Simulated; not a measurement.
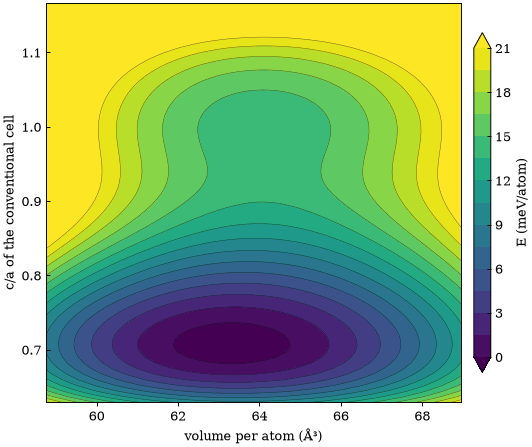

Energy landscape of Ba (Fm-3m, No. 225; 1 atom in the cell). The energy is mapped over volume and the cell's shape. The first coordinate is: volume per atom; the second: c/a of the conventional cell. Nothing is relaxed (symmetry fixes all fractional coordinates). Grid: 7 × 9 points. Points are written as (first, second). Energies: meV/atom, counted from the lowest grid point. All numbers below come from DFT PBE, scalar-relativistic, plane waves, PAW. Settings: cutoff 420 eV, k-mesh 14×14×14, gaussian smearing 0.15 eV, no spin polarisation.

Drawn: filled contours, one colour for all values above the top of the scale. Between grid points the surface is interpolated. 

**Summarise what can be read from the map.**

The lowest grid point is at (63.85 Å³, 0.734). The bottom of the well lies between grid points, at about (63.30 Å³, 0.707), about 0.89 meV/atom lower on the interpolated surface. The highest grid point, (58.74 Å³, 1.167), lies 42.8 meV/atom above the lowest. Round the minimum the two coordinates are nearly uncoupled. The reference (Fm-3m) is not the lowest structure on this map: the low region lies near c/a = 0.71, the bcc structure.

Time for the 63 points that were run: 8.6 min on 1 thread of AMD EPYC 7R43 64-Core Processor (Zen 3), on a shared host.
